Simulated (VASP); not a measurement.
Crystal: NaCrO2, a cell listed in the Materials Project, as set up for an electronic-structure calculation.

```cif
data_structure
_symmetry_space_group_name_H-M 'R-3m:H'
_symmetry_Int_Tables_number 166
_cell_length_a 2.9908
_cell_length_b 2.9908
_cell_length_c 15.7623
_cell_angle_alpha 90.000
_cell_angle_beta 90.000
_cell_angle_gamma 120.000
_cell_volume 122.10
loop_
_atom_site_label
_atom_site_type_symbol
_atom_site_symmetry_multiplicity
_atom_site_Wyckoff_symbol
_atom_site_fract_x
_atom_site_fract_y
_atom_site_fract_z
_atom_site_occupancy
Cr1 Cr 3 a 0.00000 0.00000 0.00000 1
Na1 Na 3 b 0.33333 0.66667 0.16667 1
O1 O 6 c 0.66667 0.33333 0.06614 1
```

What does its first Brillouin zone look like, and which path through it is standard?

Answer. It has a rhombohedral lattice (hR; extended symbol hR1). The zone is a truncated octahedron in its combinatorial type: 14 faces (6 with 4 edges, 8 with 6 edges), 36 edges, 24 vertices. Path: Γ–T–H₂ | H₀–L–Γ–S₀ | S₂–F–Γ.

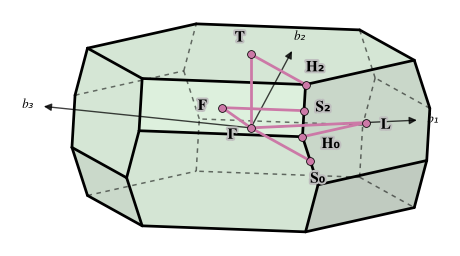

Labels and path follow the convention of Hinuma et al. (2017), as computed by seekpath; the arrows show the directions of the reciprocal primitive vectors b₁, b₂, b₃, in which coordinates are given; lengths include the factor 2π.

| point | k₁ | k₂ | k₃ | length of k (1/Å) |
| --- | --- | --- | --- | --- |
| Γ | 0 | 0 | 0 | 0.000 |
| T | 1/2 | 1/2 | 1/2 | 0.598 |
| L | 1/2 | 0 | 0 | 1.229 |
| F | 1/2 | 0 | 1/2 | 1.277 |
| S₀ | 0.342 | −0.342 | 0 | 1.438 |
| S₂ | 0.658 | 0 | 0.342 | 1.438 |
| H₀ | 1/2 | −0.185 | 0.185 | 1.454 |
| H₂ | 0.815 | 0.185 | 1/2 | 1.454 |

Run time: the PBE single point behind this (4 atoms in its input) took 16 min (wall time) on one MPI rank of Intel Xeon Platinum 8259CL (Skylake/Cascade Lake). The command was `mpirun -np 1 vasp_std > vasp.out`. The host was shared with other jobs, which can slow a run.
